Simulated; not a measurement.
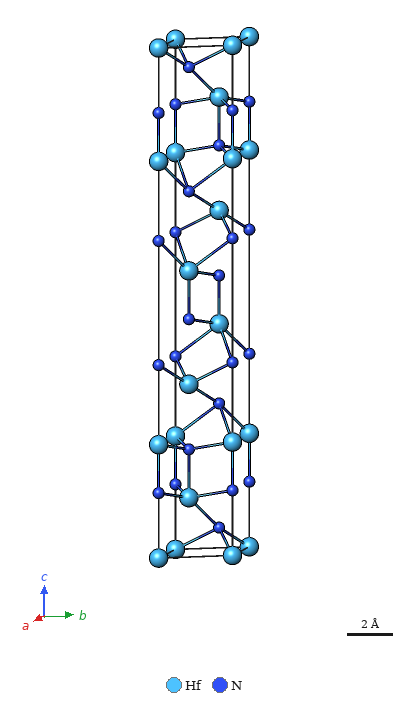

Fig. 1: The structure (ball-and-stick view of the cell 3 times as large as that of the calculation, set on its symmetry axes, seen slightly off an axis). An atom can appear more than once, as a periodic image. Near neighbours in the periodic cell (some may lie outside the picture): Hf has 7 N at 2.06 to 2.54 Å; Hf has 6 N at 2.28 Å; N has 6 Hf at 2.28 to 2.54 Å; N has 4 Hf at 2.06 to 2.20 Å.

**Two runs on Hf3N4**

System: Hf3N4 (R-3m, 7 atoms in the cell).
Method of the first run: DFT PBEsol, scalar-relativistic, plane waves, PAW, PAW set soft_1, no spin polarisation.

The structure derives from a Materials Project entry. Text and figures count atoms from 1; the logs count them from 0 in places.

### Input file, the first run
```yaml
crystal:
  lattice:
    - [1.7528191075, 1.0119905835, 7.7519009305]
    - [-1.7528191075, 1.0119905835, 7.7519009305]
    - [0.0, -2.0239811673, 7.7519009304]
  atoms:
    - { symbol: Hf, position: [0.2222789518, 0.2222789518, 0.2222789518] }
    - { symbol: Hf, position: [0.7777210482, 0.7777210482, 0.7777210482] }
    - { symbol: Hf, position: [0.0, 0.0, 0.0] }
    - { symbol: "N", position: [0.6216788115, 0.6216788115, 0.6216788115] }
    - { symbol: "N", position: [0.8724783356, 0.8724783356, 0.8724783356] }
    - { symbol: "N", position: [0.1275216644, 0.1275216644, 0.1275216644] }
    - { symbol: "N", position: [0.3783211885, 0.3783211885, 0.3783211885] }
basis:
  ecutwfc: 520.0
kpoints:
  mp_grid: { grid: [9, 9, 9] }
hamiltonian:
  xc: pbesol
  pseudopotentials: { kind: paw, paw: { folder: soft_1 } }
scf:
  occupations: { method: gaussian, width: 0.05 }
output:
  forces: true
  stress: true
  eigenvalues: true
```

Launched with:
```bash
dft run input.yaml --threads 2 --pin off --max-ram 4096MiB --backend cpu --events-out ev --progress --plain --runs-dir out
```

Hardware: 2 threads of Arm Neoverse N1, 98 GiB of memory available, shared host.

### Output, shortened to warnings, some set-up lines, iterations and results (the first run)
```
Warning: [file] the record states the generating functional pbe (its physics header spells it `PBE`), which answers neither for hamiltonian.xc's functional nor for the pbesol family's — results may be inconsistent (PPs are generated against a specific XC)
Warning: [file] the record states the generating functional pbe (its physics header spells it `PBE`), which answers neither for hamiltonian.xc's functional nor for the pbesol family's — results may be inconsistent (PPs are generated against a specific XC)
Basis set: ecut = 520 eV, 2255 PW (Γ), FFT grids on a1−a3, a2−a3, a3, exchange–correlation on 54×54×120 points (8 copies of the dense FFT grid, shifted against one another)
Symmetry: 12 space group operations
k-points: 85 of 729
Initial density: superposition of atomic densities (chi_scale 0.1, normalization cell, long waves kept (reshape's long-wave potential 0.10 eV rms))
[...]
SCF iter   1: F=—  HF=-48322.813057 eV  |F-HF|=—  |Δ(HF+E_count)|=         —  Δρ=7.91e-2  dr2=5.19e0  ethr=3.10e-3  ⟨swp⟩=5.8  Hψ=15289  notcnv=0  defer=21
SCF iter   2: F=—  HF=-48321.715132 eV  |F-HF|=—  |Δ(HF+E_count)|=    1.10e0  Δρ=3.88e-2  dr2=7.11e-1  ethr=3.10e-3  ⟨swp⟩=2.2  Hψ=9475  notcnv=0  defer=317
SCF iter   3: F=—  HF=-48321.591924 eV  |F-HF|=—  |Δ(HF+E_count)|=   1.23e-1  Δρ=1.74e-2  dr2=1.94e-1  ethr=7.25e-4  ⟨swp⟩=2.0  Hψ=5244  notcnv=0  defer=317
SCF iter   4: F=—  HF=-48321.562753 eV  |F-HF|=—  |Δ(HF+E_count)|=   2.92e-2  Δρ=3.04e-3  dr2=7.79e-3  ethr=1.98e-4  ⟨swp⟩=2.0  Hψ=8095  notcnv=0  defer=317
SCF iter   5: F=—  HF=-48321.552563 eV  |F-HF|=—  |Δ(HF+E_count)|=   1.02e-2  Δρ=2.67e-3  dr2=4.53e-3  ethr=7.95e-6  ⟨swp⟩=2.2  Hψ=9274  notcnv=0  defer=232
SCF iter   6: F=—  HF=-48321.553191 eV  |F-HF|=—  |Δ(HF+E_count)|=   6.28e-4  Δρ=5.97e-4  dr2=2.37e-4  ethr=4.62e-6  ⟨swp⟩=2.2  Hψ=8065  notcnv=0  defer=232
SCF iter   7: F=—  HF=-48321.553286 eV  |F-HF|=—  |Δ(HF+E_count)|=   9.44e-5  Δρ=2.61e-4  dr2=6.29e-5  ethr=2.42e-7  ⟨swp⟩=2.0  Hψ=8736  notcnv=0  defer=232
SCF iter   8: F=—  HF=-48321.553302 eV  |F-HF|=—  |Δ(HF+E_count)|=   1.60e-5  Δρ=2.03e-4  dr2=3.83e-5  ethr=6.42e-8  ⟨swp⟩=2.0  Hψ=9092  notcnv=0  defer=232
SCF iter   9: F=—  HF=-48321.553291 eV  |F-HF|=—  |Δ(HF+E_count)|=   1.07e-5  Δρ=3.02e-5  dr2=5.84e-7  ethr=3.91e-8  ⟨swp⟩=2.0  Hψ=7789  notcnv=0  defer=232
SCF iter  10: F=—  HF=-48321.553291 eV  |F-HF|=—  |Δ(HF+E_count)|=   2.41e-7  Δρ=1.49e-5  dr2=1.52e-7  ethr=1.02e-10  ⟨swp⟩=10.8  Hψ=25977  notcnv=0
SCF iter  11: F=-48321.553291 eV  HF=-48321.553291 eV  |F-HF|=6.76e-9  |Δ(HF+E_count)|=   1.89e-8  Δρ=9.18e-6  dr2=3.81e-8  ethr=1.02e-10  ⟨swp⟩=5.0  Hψ=19062  notcnv=0
SCF 1 converged in 11 iterations: F = -48321.553291 eV  dr2 = 3.81e-8
SCF converged after 11 iterations
Free energy (F): -48321.553291 eV
Harris-Foulkes:  -48321.553291 eV  (|F-HF|=6.76e-9)
Internal energy: -48321.553291 eV  (E = F + TS)
E sigma→0 (E₀):  -48321.553291 eV
Fermi energy:    18.294912 eV
--- Per-component energies (eV) ---
  E_band       = 141.844769
  E_kinetic    = 1733.057315
  E_local      = -19338.522356  (includes V_loc(G=0)·N_el)
  E_nonlocal   = 348.191925
  E_hartree    = 9369.866815
  E_xc         = -1029.662618
  E_vxc        = -1064.383001  (∫ρ·V_xc dr)
  E_paw        = -23226.686082  (= ΣΔE_a)
  E_vpaw       = -276.233357  (= ΣTr[D̂ρ^β])
  E_aug_tail   = 0.000082  (compensation charges beyond the density's cutoff)
  E_ewald      = -16181.663936
  E_core_change = 3.865564  (= ΣΔE_core)
  E_smearing   = -0.000000  (= −TS)
  E_closure    = -0.000000  (closes the sum)
  Σ components = -48321.553291   (vs F -48321.553291, Δ=0.00e0)
--- Forces (eV/Å), atoms counted from 1 ---
  atom   1  Hf     0.00000000    -0.00000000     0.02198891
  atom   2  Hf    -0.00000000     0.00000000    -0.02198891
  atom   3  Hf    -0.00000000     0.00000000    -0.00000000
  atom   4  N      0.00000000    -0.00000000     0.09102309
  atom   5  N     -0.00000000     0.00000000    -0.95354252
  atom   6  N      0.00000000    -0.00000000     0.95354252
  atom   7  N     -0.00000000     0.00000000    -0.09102309
  max |Σ_I F_I| component: 8.33e-17 eV/Å
--- Stress (GPa, compression-positive) ---
       -9.123905       0.000000       0.000000
        0.000000      -9.123905      -0.000000
        0.000000      -0.000000       6.073278
  P = ⅓ Tr σ = -4.0582 GPa (-40.582 kbar)
```

For the second run the input was changed thus:
```diff
-basis:
-  ecutwfc: 520.0
+  dispersion: d3bj
```

What does this change do to the results?

The total energies belong to different models, so their difference says nothing on which is more stable or more accurate. The pressure goes from −4.06 to −8.39 GPa. The number of SCF iterations is the same. The plane waves at Γ go from 2255 to 1603.

### Output, shortened to warnings, some set-up lines, iterations and results (the second run)
```
Warning: [file] the record states the generating functional pbe (its physics header spells it `PBE`), which answers neither for hamiltonian.xc's functional nor for the pbesol family's — results may be inconsistent (PPs are generated against a specific XC)
Warning: [file] the record states the generating functional pbe (its physics header spells it `PBE`), which answers neither for hamiltonian.xc's functional nor for the pbesol family's — results may be inconsistent (PPs are generated against a specific XC)
Basis set: ecut = 420 eV, 1603 PW (Γ), FFT grids on a1−a3, a2−a3, a3, exchange–correlation on 48×48×108 points (8 copies of the dense FFT grid, shifted against one another)
Symmetry: 12 space group operations
k-points: 85 of 729
Initial density: superposition of atomic densities (chi_scale 0.1, normalization cell, long waves kept (reshape's long-wave potential 0.10 eV rms))
[...]
SCF iter   1: F=—  HF=-48325.009887 eV  |F-HF|=—  |Δ(HF+E_count)|=         —  Δρ=7.90e-2  dr2=5.18e0  ethr=3.10e-3  ⟨swp⟩=5.5  Hψ=15220  notcnv=0  defer=14
SCF iter   2: F=—  HF=-48323.913284 eV  |F-HF|=—  |Δ(HF+E_count)|=    1.10e0  Δρ=3.87e-2  dr2=7.09e-1  ethr=3.10e-3  ⟨swp⟩=2.0  Hψ=9454  notcnv=0  defer=317
SCF iter   3: F=—  HF=-48323.790184 eV  |F-HF|=—  |Δ(HF+E_count)|=   1.23e-1  Δρ=1.73e-2  dr2=1.92e-1  ethr=7.23e-4  ⟨swp⟩=2.0  Hψ=5244  notcnv=0  defer=317
SCF iter   4: F=—  HF=-48323.756598 eV  |F-HF|=—  |Δ(HF+E_count)|=   3.36e-2  Δρ=2.87e-3  dr2=7.13e-3  ethr=1.96e-4  ⟨swp⟩=2.0  Hψ=7645  notcnv=0  defer=317
SCF iter   5: F=—  HF=-48323.751605 eV  |F-HF|=—  |Δ(HF+E_count)|=   4.99e-3  Δρ=2.40e-3  dr2=3.90e-3  ethr=7.28e-6  ⟨swp⟩=2.5  Hψ=9352  notcnv=0  defer=232
SCF iter   6: F=—  HF=-48323.751878 eV  |F-HF|=—  |Δ(HF+E_count)|=   2.74e-4  Δρ=4.53e-4  dr2=2.17e-4  ethr=3.98e-6  ⟨swp⟩=2.0  Hψ=6926  notcnv=0  defer=232
SCF iter   7: F=—  HF=-48323.751931 eV  |F-HF|=—  |Δ(HF+E_count)|=   5.21e-5  Δρ=2.38e-4  dr2=5.23e-5  ethr=2.22e-7  ⟨swp⟩=2.4  Hψ=8350  notcnv=0  defer=232
SCF iter   8: F=—  HF=-48323.751930 eV  |F-HF|=—  |Δ(HF+E_count)|=   1.26e-7  Δρ=1.43e-4  dr2=1.83e-5  ethr=5.33e-8  ⟨swp⟩=2.4  Hψ=8942  notcnv=0  defer=232
SCF iter   9: F=—  HF=-48323.751924 eV  |F-HF|=—  |Δ(HF+E_count)|=   6.08e-6  Δρ=2.67e-5  dr2=5.64e-7  ethr=1.87e-8  ⟨swp⟩=2.5  Hψ=8991  notcnv=0  defer=232
SCF iter  10: F=—  HF=-48323.751924 eV  |F-HF|=—  |Δ(HF+E_count)|=   1.30e-7  Δρ=1.39e-5  dr2=1.44e-7  ethr=1.00e-12  ⟨swp⟩=6.4  Hψ=49703  notcnv=0
SCF iter  11: F=-48323.751924 eV  HF=-48323.751924 eV  |F-HF|=2.25e-9  |Δ(HF+E_count)|=   1.63e-8  Δρ=6.77e-6  dr2=2.26e-8  ethr=1.02e-10  ⟨swp⟩=7.1  Hψ=25753  notcnv=0
SCF 1 converged in 11 iterations: F = -48323.751924 eV  dr2 = 2.26e-8
SCF converged after 11 iterations
Free energy (F): -48323.751924 eV
Harris-Foulkes:  -48323.751924 eV  (|F-HF|=2.25e-9)
Internal energy: -48323.751924 eV  (E = F + TS)
E sigma→0 (E₀):  -48323.751924 eV
Fermi energy:    18.295323 eV
--- Per-component energies (eV) ---
  E_band       = 142.286000
  E_kinetic    = 1733.370259
  E_local      = -19338.065331  (includes V_loc(G=0)·N_el)
  E_nonlocal   = 347.113950
  E_hartree    = 9369.419934
  E_xc         = -1029.731681
  E_vxc        = -1064.473680  (∫ρ·V_xc dr)
  E_paw        = -23225.851176  (= ΣΔE_a)
  E_vpaw       = -274.504615  (= ΣTr[D̂ρ^β])
  E_aug_tail   = 0.003856  (compensation charges beyond the density's cutoff)
  E_ewald      = -16181.663936
  E_disp       = -2.213362  (pairwise vdW)
  E_core_change = 3.865564  (= ΣΔE_core)
  E_smearing   = -0.000000  (= −TS)
  E_closure    = 0.000000  (closes the sum)
  Σ components = -48323.751924   (vs F -48323.751924, Δ=0.00e0)
--- Forces (eV/Å), atoms counted from 1 ---
  atom   1  Hf     0.00000000    -0.00000000     0.02508974
  atom   2  Hf    -0.00000000     0.00000000    -0.02508974
  atom   3  Hf    -0.00000000     0.00000000    -0.00000000
  atom   4  N      0.00000000    -0.00000000     0.08910599
  atom   5  N     -0.00000000     0.00000000    -0.95242293
  atom   6  N      0.00000000    -0.00000000     0.95242293
  atom   7  N     -0.00000000     0.00000000    -0.08910599
  max |Σ_I F_I| component: 1.94e-16 eV/Å
--- Stress (GPa, compression-positive) ---
      -13.458255       0.000000       0.000000
        0.000000     -13.458255      -0.000000
        0.000000      -0.000000       1.752348
  P = ⅓ Tr σ = -8.3881 GPa (-83.881 kbar)
```

### The two runs side by side

| quantity | the first run | the second run |
| --- | --- | --- |
| outcome | converged | converged |
| free energy per atom (eV) | −6903.0790 | −6903.3931 |
| gap on the mesh (eV) | 1.03 | 1.03 |
| pressure (GPa) | −4.06 | −8.39 |
| largest force (eV/Å) | 0.954 | 0.952 |
| SCF iterations | 11 | 11 |
| irreducible k-points | 85 | 85 |
| plane waves at Γ | 2255 | 1603 |
| wall time (shared host) | 42 s | 36 s |

For both runs: Warnings: the PAW datasets were made with another functional. Spin–orbit coupling is left out, which matters for Hf.
